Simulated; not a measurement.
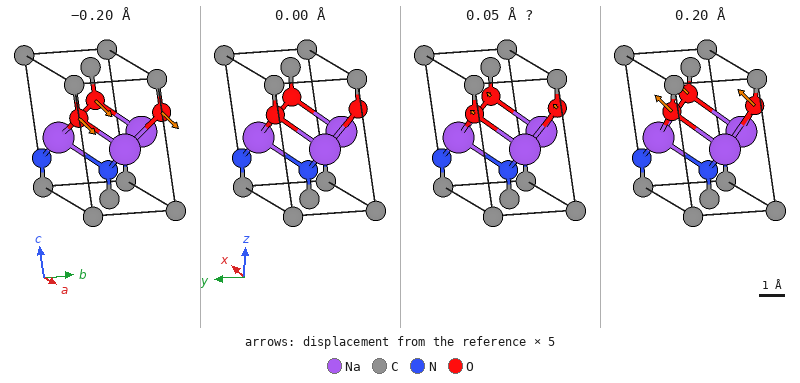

A scan of a crystal of NaCNO (Cm): the whole O sublattice is shifted rigidly, along Cartesian [1 1 1], all else fixed. Style: ball-and-stick. Shown: the conventional cell (2 times the calculation's cell), slightly off an axis. Orange arrows: displacements from the reference. Lengths and directions refer to the drawn axes.

Level of theory: DFT PBE+D3(BJ), scalar-relativistic, plane waves, PAW. Settings: plane-wave cutoff 420 eV; k-point mesh 8 × 8 × 6; occupations gaussian; smearing width 0.05 eV; no spin polarisation. Energies (free energies at the smearing named) are counted from the relaxed crystal.

```json
{"displacement (Å)": "−0.20", "ΔE (meV/cell)": "587"}
{"displacement (Å)": "−0.15", "ΔE (meV/cell)": "349"}
{"displacement (Å)": "−0.10", "ΔE (meV/cell)": "163"}
{"displacement (Å)": "0.00", "ΔE (meV/cell)": "0"}
{"displacement (Å)": "0.05", "ΔE (meV/cell)": "?"}
{"displacement (Å)": "0.10", "ΔE (meV/cell)": "198"}
{"displacement (Å)": "0.15", "ΔE (meV/cell)": "464"}
{"displacement (Å)": "0.20", "ΔE (meV/cell)": "856"}
```

> Estimate the missing energy from the other rows, and compare with the calculation.

A straight line between the two neighbours gives 99 meV/cell. A cubic through the four nearest rows (−0.10, 0.00, 0.10, 0.15) gives, with Lagrange weights, (−0.0500)(163) + (0.5000)(0) + (0.7500)(198) + (−0.2000)(464) = 48 meV/cell. The calculation gives 47 meV/cell, so the cubic is 1 meV/cell too high and the straight line 52 meV/cell too high, as the curve bends upwards here.

The whole profile:

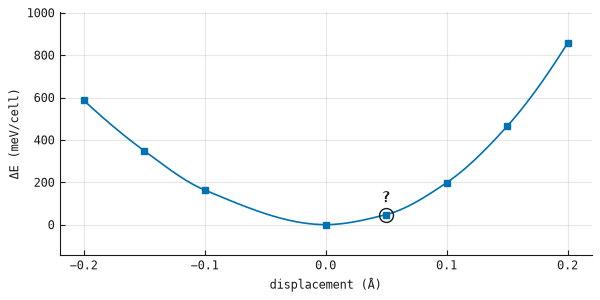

Run times: 8 of the runs behind this (PBE+D3(BJ) single point; inputs of 4 atoms) needed 13 to 20 s of wall time each (median 14 s), on one thread of Arm Neoverse V2. Launch command: `dft run input.yaml --threads 1 --pin off --max-ram 2560MiB --backend cpu --events-out ev --progress --plain --runs-dir out`. The hosts were shared with other jobs. The program was a development build.
